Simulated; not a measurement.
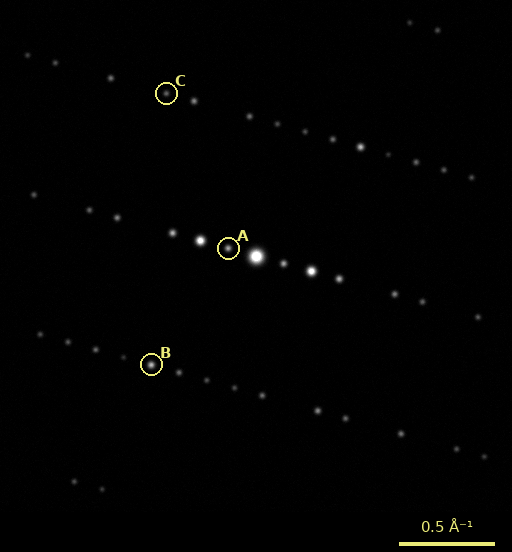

Kinematic zone-axis pattern, calculated for 120 keV electrons with B = 0.5 Å². The zone axis points towards the electron source and the pattern is seen from the source side.

The sample is Si3N4, space group P6_3/m (No. 176), a = 7.606 Å, c = 2.906 Å (hexagonal axes). Structure: the geometry relaxed with DFT, PAW plane waves, r2scan.

| atom | site | symmetry | x | y | z |
| --- | --- | --- | --- | --- | --- |
| N | 6h | m.. | 0.3303 | 0.0313 | 0.2500 |
| N | 2c | -6.. | 0.3333 | 0.6667 | 0.2500 |
| Si | 6h | m.. | 0.1754 | 0.7694 | 0.2500 |

Spot A is indexed 0 -1 0 and spot B 1 -3 -2.

Q: What are the indices of the remaining marked spot?

A: C = 7A − B = -1 -4 2 (d = 1.022 Å).

Q: Which zone axis is this?

A: The cross product of A and B is parallel to [201]; every spot obeys hu + kv + lw = 0.

Q: What are the spacings of A and B and the angle between them?

A: d(A) = 6.587 Å, d(B) = 1.255 Å, and the angle is 61.6°.

Time and hardware: the run behind this (14 atoms in its input) needed 80 s of wall time on 2 threads (processor not recorded). Command: `dft run input.yaml --threads 2 --pin off --max-ram 2560MiB --backend cpu --events-out ev --progress --plain --runs-dir out`. The program was a development build.
